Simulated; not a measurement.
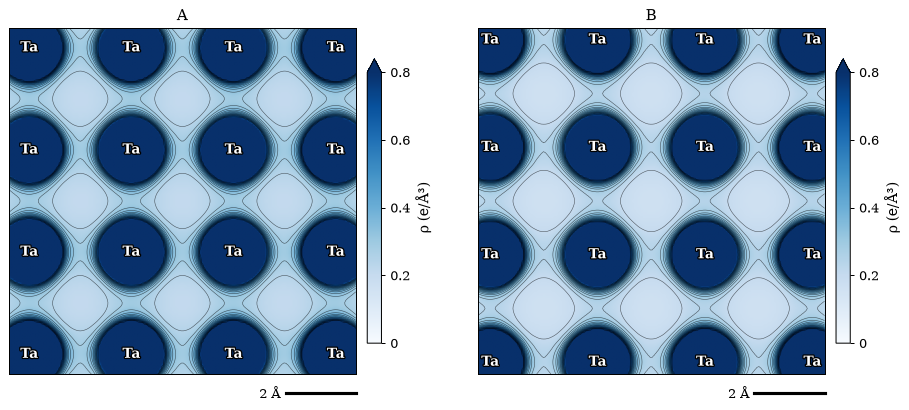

Ta. The valence pseudo-density of two cells that differ in size, on the (110) plane of each (indices in the axes of the calculation cell), at one length scale and on one colour scale; one has 17.4 and the other 20.2 Å³ an atom.

Space group Fm-3m; computed without spin polarisation.

These are results of DFT r2SCAN, scalar-relativistic, plane waves, PAW, not measurements.

Core electrons are frozen (PAW), and the valence fields are smoothed inside the atomic spheres.

**Which is the denser cell? Describe the effect of the change.**

Panel A is the smaller cell, by 14 % in volume. From the larger cell to the smaller, the shortest Ta–Ta contact goes from 3.06 to 2.91 Å, and the density at its midpoint from 0.24 to 0.29 e/Å³; the pressure goes from −14 to 15 GPa.

Of two timed runs behind this (r2SCAN single point), the shorter took 7.1 s of wall time and the longer 7.9 s, on one thread of Intel Xeon at 2.7 GHz. The hosts were shared, so the times are rough. The program was a development build.
